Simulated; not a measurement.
Input file:

```
crystal:
  lattice:
    - [3.7480247108, 0.0, 0.0]
    - [0.0, 3.7480247108, 0.0]
    - [0.0, 0.0, 3.7480247108]
  atoms:
    - { symbol: W, position: [0.0, 0.0, 0.0] }
    - { symbol: O, position: [0.0, 0.0, 0.5] }
    - { symbol: O, position: [0.0, 0.5, 0.0] }
    - { symbol: O, position: [0.5, 0.0, 0.0] }
basis:
  ecutwfc: 420
kpoints:
  mp_grid: { grid: [8, 8, 8] }
hamiltonian:
  xc: pbe
scf:
  occupations: { method: gaussian, width: 0.02 }
output:
  forces: true
  stress: true
  eigenvalues: true
  write_density: true
  write_potential: true
  elf: true
  volumetric_format: npy
```

Run with:

```sh
dft run input.yaml --threads 1 --pin off --max-ram 2560MiB --backend cpu --events-out ev --progress --plain --runs-dir out
```

Below, planes, directions and counts refer to the conventional cell (a = 3.75 Å, b = 3.75 Å, c = 3.75 Å, α = 90.00°, β = 90.00°, γ = 90.00°).

Space group Pm-3m; a structure from a database of computed crystals, not necessarily the ambient phase; changed on purpose from its base cell (volume × 0.94); computed pressure about 17 GPa in this cell.

These are results of an electronic-structure code, DFT PBE, scalar-relativistic, plane waves, PAW, not measurements.

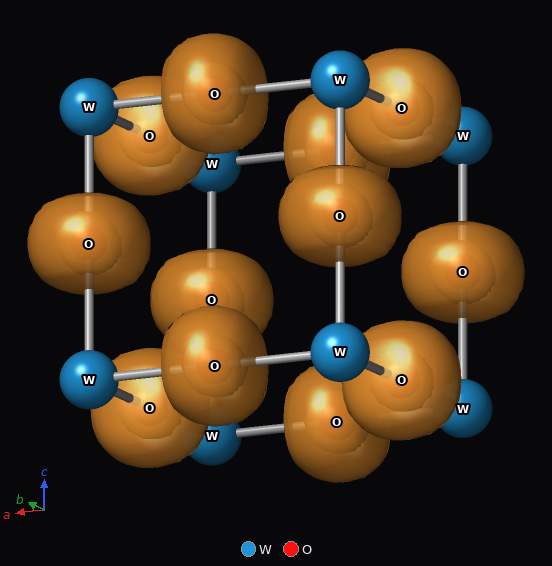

WO$_{3}$. Isosurface of the ELF at 0.75 (orange), seen at an oblique angle. Core shells and regions of very low density are left out. Sticks mark near contacts.

> Where are the electrons localised?

The ELF exceeds this value in three regions wrapped around O (the valence shell of each), counted in one cell of 4 atoms. Any copies at cell faces, edges or corners count once. Profiles from the grid: W–O (1.87 Å): the ELF peaks at about 0.80 in the valence shell of O, 0.6 Å from its nucleus, and drops to about 0.25 between the two atoms.

The PBE single point behind this (4 atoms in its input) took 2.5 s of wall time on one thread of Arm Neoverse V2. The host was shared, and the program was a development build.
